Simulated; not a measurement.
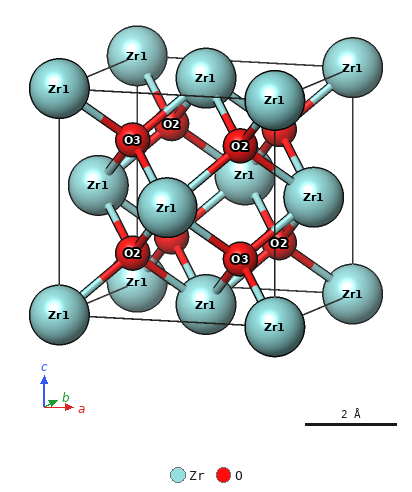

The structure as given in the input (ball-and-stick view of the cell 4 times as large as that of the calculation, set on its symmetry axes, seen slightly off an axis; atoms are numbered from 1 in the order of the input). Near neighbours in the crystal (not all of them lie inside the picture): Zr has 8 O at 2.19 Å; O has 4 Zr at 2.19 Å.

**ZrO2: a changed input and its effect**

System: ZrO2 (Fm-3m, 3 atoms in the cell).
Method of run A: DFT, PBEsol, plane waves, PAW, no spin polarisation.

The structure derives from an entry of the Crystallography Open Database. Text and figures count atoms from 1; the logs count them from 0 in places.

The input, run A:
```yaml
crystal:
  lattice:
    - [0.0, 2.53303106, 2.53303106]
    - [2.53303106, 0.0, 2.53303106]
    - [2.53303106, 2.53303106, 0.0]
  atoms:
    - { symbol: Zr, position: [0.0, 0.0, 0.0] }
    - { symbol: O, position: [0.25, 0.25, 0.25] }
    - { symbol: O, position: [0.75, 0.75, 0.75] }
  symmetry: { tolerance: 0.0003 }
kpoints:
  mp_grid: { grid: [6, 6, 6], shift: [0, 0, 0] }
magnetization:
  spin_polarized: false
scf:
  occupations: { method: fermi_dirac }
  algorithm: density_mixing
hamiltonian:
  pseudopotentials: { kind: paw }
  xc: pbesol
basis:
  ecutwfc: 420
  xc_grid: 2
output:
  forces: true
  stress: true
  eigenvalues: true
```

Launched with:
```bash
dft run input.yaml --threads 1 --pin off --max-ram 2560MiB --backend cpu --events-out ev --progress --plain --runs-dir out
```

Hardware: 1 thread of Intel Xeon (Sapphire Rapids), 64 GiB of memory available, shared host.

Output, shortened to warnings, some set-up lines, iterations and results (run A):
```
Basis set: ecut = 420 eV, 609 PW (Γ), exchange–correlation on 48×48×48 points (8 copies of the dense FFT grid, shifted against one another)
Symmetry: 48 space group operations
k-points: 16 of 216
Initial density: superposition of atomic densities (neutral atoms: chi_scale 0, normalization atom), corrected by the library's trained network
[...]
SCF iter   1: F=—  HF=-5255.646404 eV  |F-HF|=—  |Δ(HF+E_count)|=         —  Δρ=1.65e-2  dr2=7.08e-2  ethr=1.77e-3  ⟨swp⟩=5.1  Hψ=1187  notcnv=0
SCF iter   2: F=—  HF=-5255.637732 eV  |F-HF|=—  |Δ(HF+E_count)|=   8.67e-3  Δρ=1.12e-2  dr2=3.54e-2  ethr=2.95e-4  ⟨swp⟩=2.0  Hψ=563  notcnv=0
SCF iter   3: F=—  HF=-5255.628488 eV  |F-HF|=—  |Δ(HF+E_count)|=   9.24e-3  Δρ=1.40e-3  dr2=4.16e-4  ethr=1.47e-4  ⟨swp⟩=2.0  Hψ=419  notcnv=0
SCF iter   4: F=—  HF=-5255.628422 eV  |F-HF|=—  |Δ(HF+E_count)|=   6.63e-5  Δρ=3.72e-4  dr2=1.33e-5  ethr=1.73e-6  ⟨swp⟩=2.1  Hψ=431  notcnv=0
SCF iter   5: F=—  HF=-5255.628371 eV  |F-HF|=—  |Δ(HF+E_count)|=   5.08e-5  Δρ=2.83e-5  dr2=1.58e-7  ethr=5.52e-8  ⟨swp⟩=2.9  Hψ=453  notcnv=0
SCF iter   6: F=-5255.628371 eV  HF=-5255.628371 eV  |F-HF|=3.77e-9  |Δ(HF+E_count)|=   4.56e-9  Δρ=6.62e-6  dr2=3.75e-9  ethr=4.17e-10  ⟨swp⟩=5.0  Hψ=1167  notcnv=0
SCF 1 converged in 6 iterations: F = -5255.628371 eV  dr2 = 3.75e-9
SCF converged after 6 iterations
Free energy (F): -5255.628371 eV
Harris-Foulkes:  -5255.628371 eV  (|F-HF|=3.77e-9)
Internal energy: -5255.628371 eV  (E = F + TS)
E sigma→0 (E₀):  -5255.628371 eV
Fermi energy:    13.946555 eV
--- Per-component energies (eV) ---
  E_band       = -57.943704
  E_kinetic    = 687.111687
  E_local      = -1127.283022  (includes V_loc(G=0)·N_el)
  E_nonlocal   = 173.430827
  E_hartree    = 370.476487
  E_xc         = -308.947439
  E_vxc        = -381.013540  (∫ρ·V_xc dr)
  E_paw        = -3203.472236  (= ΣΔE_a)
  E_vpaw       = -151.147862  (= ΣTr[D̂ρ^β])
  E_aug_tail   = 0.005035  (compensation charges beyond the density's cutoff)
  E_ewald      = -1847.186007
  E_core_change = 0.236296  (= ΣΔE_core)
  E_smearing   = -0.000000  (= −TS)
  E_closure    = -0.000000  (closes the sum)
  Σ components = -5255.628371   (vs F -5255.628371, Δ=0.00e0)
--- Forces (eV/Å), atoms counted from 1 ---
  atom   1  Zr    -0.00000000     0.00000000     0.00000000
  atom   2  O     -0.00000000    -0.00000000     0.00000000
  atom   3  O      0.00000000    -0.00000000    -0.00000000
  max |Σ_I F_I| component: 2.31e-18 eV/Å
--- Stress (GPa, compression-positive) ---
       -0.295967       0.000000       0.000000
        0.000000      -0.295967       0.000000
       -0.000000       0.000000      -0.295967
  P = ⅓ Tr σ = -0.2960 GPa (-2.960 kbar)
```

The input of run B differs as follows (lines with − go, lines with + come):
```diff
-  algorithm: density_mixing
-  xc_grid: 2
+  write_density: true
+  write_potential: true
+  elf: true
+  volumetric_format: npy
```

Predict how the results change.

The energy doesn't change within 0.01 meV per atom. The number of SCF iterations is the same.

Output, shortened to warnings, some set-up lines, iterations and results (run B):
```
Basis set: ecut = 420 eV, 609 PW (Γ), exchange–correlation on 48×48×48 points (8 copies of the dense FFT grid, shifted against one another)
Symmetry: 48 space group operations
k-points: 16 of 216
Initial density: superposition of atomic densities (neutral atoms: chi_scale 0, normalization atom), corrected by the library's trained network
[...]
SCF iter   1: F=—  HF=-5255.646404 eV  |F-HF|=—  |Δ(HF+E_count)|=         —  Δρ=1.65e-2  dr2=7.08e-2  ethr=1.77e-3  ⟨swp⟩=5.1  Hψ=1187  notcnv=0
SCF iter   2: F=—  HF=-5255.637732 eV  |F-HF|=—  |Δ(HF+E_count)|=   8.67e-3  Δρ=1.12e-2  dr2=3.54e-2  ethr=2.95e-4  ⟨swp⟩=2.0  Hψ=563  notcnv=0
SCF iter   3: F=—  HF=-5255.628488 eV  |F-HF|=—  |Δ(HF+E_count)|=   9.24e-3  Δρ=1.40e-3  dr2=4.16e-4  ethr=1.47e-4  ⟨swp⟩=2.0  Hψ=419  notcnv=0
SCF iter   4: F=—  HF=-5255.628422 eV  |F-HF|=—  |Δ(HF+E_count)|=   6.63e-5  Δρ=3.72e-4  dr2=1.33e-5  ethr=1.73e-6  ⟨swp⟩=2.1  Hψ=431  notcnv=0
SCF iter   5: F=—  HF=-5255.628371 eV  |F-HF|=—  |Δ(HF+E_count)|=   5.08e-5  Δρ=2.83e-5  dr2=1.58e-7  ethr=5.52e-8  ⟨swp⟩=2.9  Hψ=453  notcnv=0
SCF iter   6: F=-5255.628371 eV  HF=-5255.628371 eV  |F-HF|=3.77e-9  |Δ(HF+E_count)|=   4.56e-9  Δρ=6.62e-6  dr2=3.75e-9  ethr=4.17e-10  ⟨swp⟩=8.7  Hψ=1723  notcnv=0
SCF 1 converged in 6 iterations: F = -5255.628371 eV  dr2 = 3.75e-9
SCF converged after 6 iterations
Free energy (F): -5255.628371 eV
Harris-Foulkes:  -5255.628371 eV  (|F-HF|=3.77e-9)
Internal energy: -5255.628371 eV  (E = F + TS)
E sigma→0 (E₀):  -5255.628371 eV
Fermi energy:    13.946555 eV
--- Per-component energies (eV) ---
  E_band       = -57.943704
  E_kinetic    = 687.111687
  E_local      = -1127.283021  (includes V_loc(G=0)·N_el)
  E_nonlocal   = 173.430826
  E_hartree    = 370.476486
  E_xc         = -308.947439
  E_vxc        = -381.013540  (∫ρ·V_xc dr)
  E_paw        = -3203.472235  (= ΣΔE_a)
  E_vpaw       = -151.147861  (= ΣTr[D̂ρ^β])
  E_aug_tail   = 0.005035  (compensation charges beyond the density's cutoff)
  E_ewald      = -1847.186007
  E_core_change = 0.236296  (= ΣΔE_core)
  E_smearing   = -0.000000  (= −TS)
  E_closure    = -0.000000  (closes the sum)
  Σ components = -5255.628371   (vs F -5255.628371, Δ=0.00e0)
--- Forces (eV/Å), atoms counted from 1 ---
  atom   1  Zr    -0.00000000     0.00000000    -0.00000000
  atom   2  O      0.00000000     0.00000000     0.00000000
  atom   3  O      0.00000000     0.00000000     0.00000000
  max |Σ_I F_I| component: 8.10e-18 eV/Å
--- Stress (GPa, compression-positive) ---
       -0.295972       0.000000      -0.000000
        0.000000      -0.295972       0.000000
        0.000000       0.000000      -0.295972
  P = ⅓ Tr σ = -0.2960 GPa (-2.960 kbar)
```

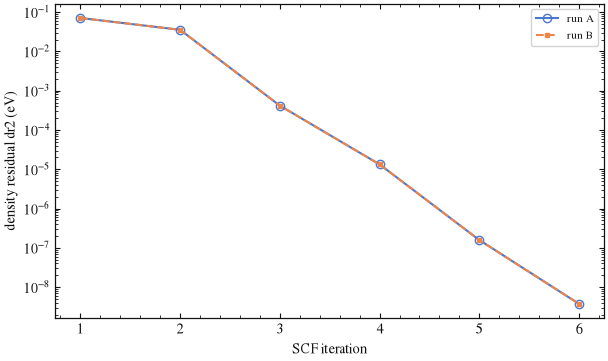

Convergence of the two runs: density residual dr2 against the SCF iteration. Run A takes 6 iterations in all, and run B takes 6.

The two runs side by side:

| quantity | run A | run B |
| --- | --- | --- |
| outcome | converged | converged |
| free energy per atom (eV) | −1751.8761 | −1751.8761 |
| pressure (GPa) | −0.30 | −0.30 |
| largest force (eV/Å) | 0.000 | 0.000 |
| SCF iterations | 6 | 6 |
| irreducible k-points | 16 | 16 |
| plane waves at Γ | 609 | 609 |
| wall time (shared host) | 0.67 s | 0.85 s |
